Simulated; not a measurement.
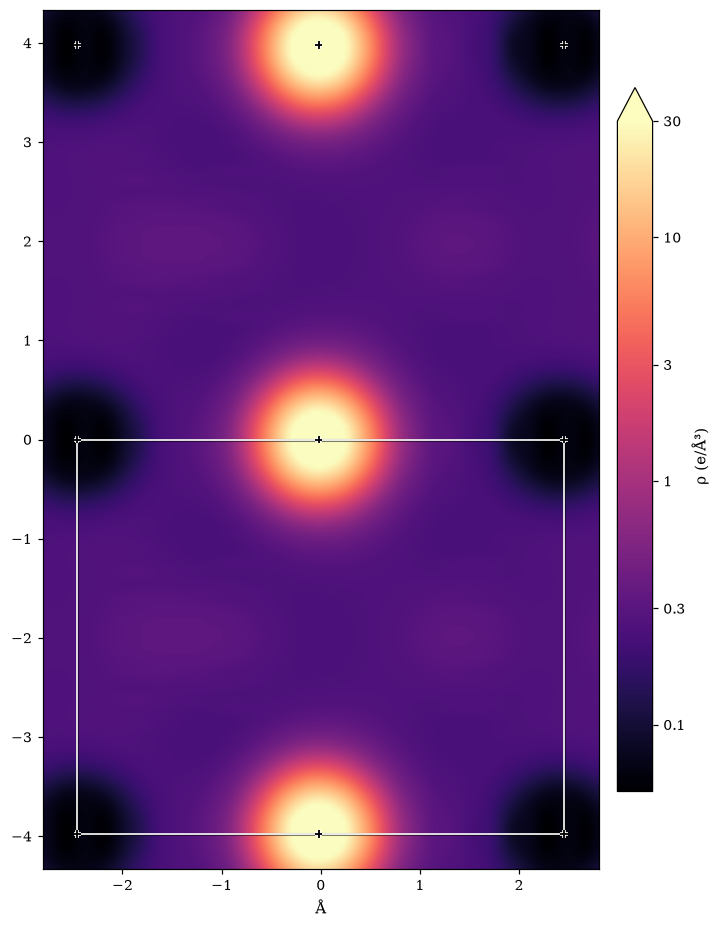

The valence pseudo-density on a plane through atoms (crosses mark nuclei in the plane).

The calculation used DFT r2SCAN, scalar-relativistic, plane waves, PAW.

Candidates:
A. AlNi2, a = 3.98 Å, b = 3.98 Å, c = 4.91 Å, α = 90.00°, β = 90.00°, γ = 120.00°. Space group P-3m1; a structure from a database of computed crystals, not necessarily the ambient phase; computed without spin polarisation.
B. SiGe, a = 3.90 Å, b = 3.90 Å, c = 6.45 Å, α = 90.00°, β = 90.00°, γ = 120.00°. Space group P6₃mc; a structure from a database of computed crystals, not necessarily the ambient phase.
C. Te2Mo, a = 6.36 Å, b = 3.48 Å, c = 36.18 Å, α = 90.00°, β = 90.14°, γ = 90.00°. Space group P2₁/m; a structure from a database of computed crystals, not necessarily the ambient phase; computed without spin polarisation.

Question: Which candidate gave the map?

Answer: Candidate A: AlNi2 on the (11̄0) plane of the conventional cell, which holds Al and Ni. Al–Ni (2.43 Å): ρ at the midpoint is about 0.31 e/Å³. Al–Ni (2.48 Å): ρ is about 0.3 e/Å³ halfway.

Wall times: r2SCAN single point (6 atoms), 1.7 min; r2SCAN cell relaxation (2 runs, 4 to 6 atoms), 1.8 to 2.7 min each. They ran on one thread of various AMD EPYC and Intel Xeon processors. This isn't a like-for-like benchmark. The hosts were shared, so the times are rough. The program was a development build.
